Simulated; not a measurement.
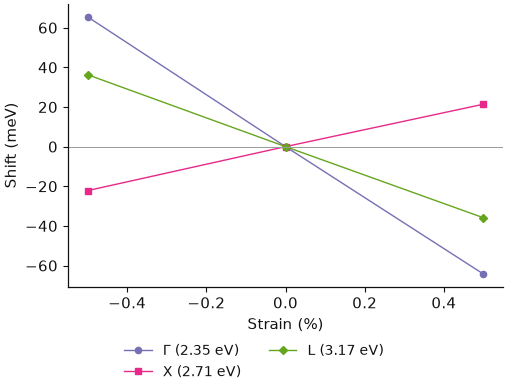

Shifts of the lowest conduction level at the points named, against the centre of the valence top at Γ (unstrained energies in the legend).

System: zincblende MgTe, space group F-43m (No. 216), 2 atoms in the primitive cell, in a cell relaxed beforehand; cubic a = 6.439 Å. Here all lengths are changed by ±0.5 %, and the atoms are carried along without relaxing. Method: PBEsol, built-in PAW set, no spin polarisation, no spin-orbit coupling, 6×6×6 k mesh, 420 eV cutoff, fixed occupations.

How fast does each conduction level move?

Answer. For each 1 % of strain: −130 meV at Γ, +44 meV at X and −72 meV at L. Over dlnV = 3 % that gives deformation potentials of −4.3 eV at Γ, +1.5 eV at X and −2.4 eV at L, against the valence top.

Spin-orbit coupling is left out, which matters for Te. The PAW data sets were made with another functional. LDA, GGA and most meta-GGA functionals understate gaps. The usual form of MgTe is wurtzite or NiAs-type.

Time and hardware: 3 timed runs behind this (inputs of 2 atoms) took 2.9 to 3 s of wall time each, on one thread of Arm Neoverse V1. Launch command: `dft run input.yaml --threads 1 --pin off --max-ram 3072MiB --backend cpu --events-out ev --progress --plain --runs-dir out`. The hosts were shared, and the program was a development build.
